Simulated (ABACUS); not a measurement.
## Energy of HfRu along an even scaling of the cell

System: HfRu (2 atoms in the cell).
Method: Kohn-Sham DFT of a periodic cell, PBE, PseudoDojo NC SR 0.4.1 PBE standard, no spin polarisation (ABACUS 3.10.1).

The 7 runs differ only in the geometry, by an even scaling of the cell at fixed fractional positions. The structure derives from an entry of the Crystallography Open Database.

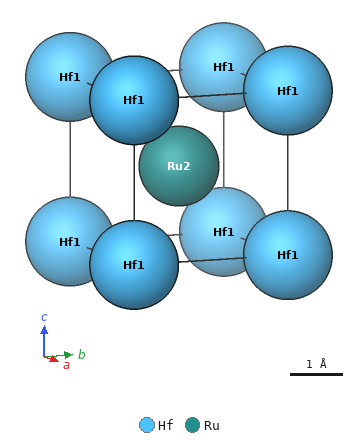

Figure 1. The structure of run 4 (spheres-only view of the cell of the calculation, seen slightly off an axis; atoms are numbered from 1 in the order of the input).

## Input of run 4
```
INPUT_PARAMETERS
suffix              HfRu
calculation         scf
basis_type          pw
pseudo_dir          ./
symmetry            1
dft_functional      pbe
ecutwfc             84
pseudo_rcut         10
nspin               1
nbands              18
ks_solver           dav
smearing_method     fd
smearing_sigma      0.00367493
scf_thr             1e-08
scf_nmax            100
mixing_type         broyden
mixing_beta         0.7
cal_force           1
cal_stress          1
kpar                4
```

## File STRU of run 4
```
ATOMIC_SPECIES
Hf 178.4900 Hf.upf
Ru 101.0700 Ru.upf

LATTICE_CONSTANT
1.8897261246

LATTICE_VECTORS
3.2330000000 0.0000000000 0.0000000000
0.0000000000 3.2330000000 0.0000000000
0.0000000000 0.0000000000 3.2330000000

ATOMIC_POSITIONS
Direct

Hf
0.0
1
0.0000000000 0.0000000000 0.0000000000 1 1 1

Ru
0.0
1
0.5000000000 0.5000000000 0.5000000000 1 1 1
```

## File KPT of run 4
```
K_POINTS
0
Gamma
8 8 8 0 0 0
```

Command:
```bash
OMP_NUM_THREADS=1 mpirun -np 4 abacus > log
```

Run 5 differs from it as follows:
```diff
-3.2330000000 0.0000000000 0.0000000000
-0.0000000000 3.2330000000 0.0000000000
-0.0000000000 0.0000000000 3.2330000000
+3.2544112200 0.0000000000 0.0000000000
+0.0000000000 3.2544112200 0.0000000000
+0.0000000000 0.0000000000 3.2544112200
```

## Results, with one run withheld

| run | volume per atom (Å³) | free energy per atom, from the lowest run given (meV) | pressure (GPa) |
| --- | --- | --- | --- |
| 1 | 15.882 | 62.90 | 17.54 |
| 2 | 16.220 | 31.49 | 12.24 |
| 3 | 16.558 | 10.84 | 7.37 |
| 4 | 16.896 | 0.00 | 2.93 |
| 5 | 17.234 | ? | ? |
| 6 | 17.572 | 4.13 | −4.67 |
| 7 | 17.910 | 17.41 | −7.90 |

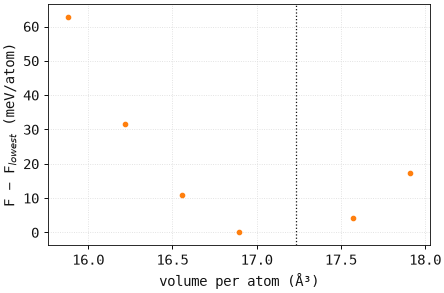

Figure 2. Free energy per atom of the runs given; the dotted line marks run 5.

Fit the runs given and predict run 5.

A cubic polynomial in V^(−2/3) (the Birch–Murnaghan form), fitted to the 6 runs given, misses them by at most 0.03 meV per atom. With x = V^(−2/3) − 0.15236 Å⁻², it reads F = 1.778 + 4114.1 x + 1.0536e+06 x² + 1.4375e+05 x³ (meV per atom). At run 5 it gives −1.95 meV per atom, and the run itself gives −1.95. The slope of the fit gives a pressure −dF/dV of −1.03 GPa there, and the run prints −1.07 GPa. The fit has its minimum at 17.143 Å³ per atom, where V d²F/dV² gives 198 GPa: the bulk modulus at this level, since symmetry fixes the shape and the positions.

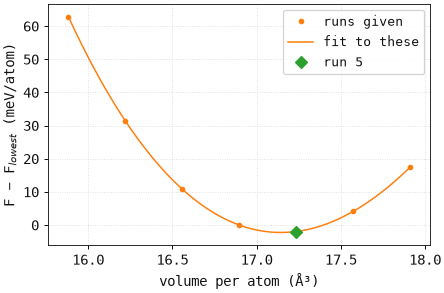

Figure 3. The fit and the withheld run.

## Some lines of the output (run 5)
```
[...]
                             Volume (A^3) = 34.4681
 E_Fermi        1.4412862105         19.6097049110
 E_Fermi        1.3231612999         18.0025330512
 E_Fermi        1.4087938078         19.1676230930
 E_Fermi        1.3946600514         18.9753234726
 E_Fermi        1.3949884757         18.9797919135
 E_Fermi        1.3954049990         18.9854590042
 E_Fermi        1.3953049258         18.9840974385
 E_KS(sigma->0) -315.1028689926      -4287.1944744466
 E_Fermi        1.3953390758         18.9845620726
 final etot is -4287.1971816 eV
 EFERMI = 18.984562073 eV
 TOTAL-PRESSURE: -10.705904 KBAR
 !FINAL_ETOT_IS -4287.1971816007144298 eV
```

Notes: Spin–orbit coupling is left out, which matters for Hf.

Run times: 7 timed runs behind this (PBE equation of state; inputs of 2 atoms) needed 3.1 to 3.6 s of wall time each (median 3.2 s), on 4 MPI ranks of AMD EPYC 9R45 (Zen 5). The hosts were shared, so the times are rough.
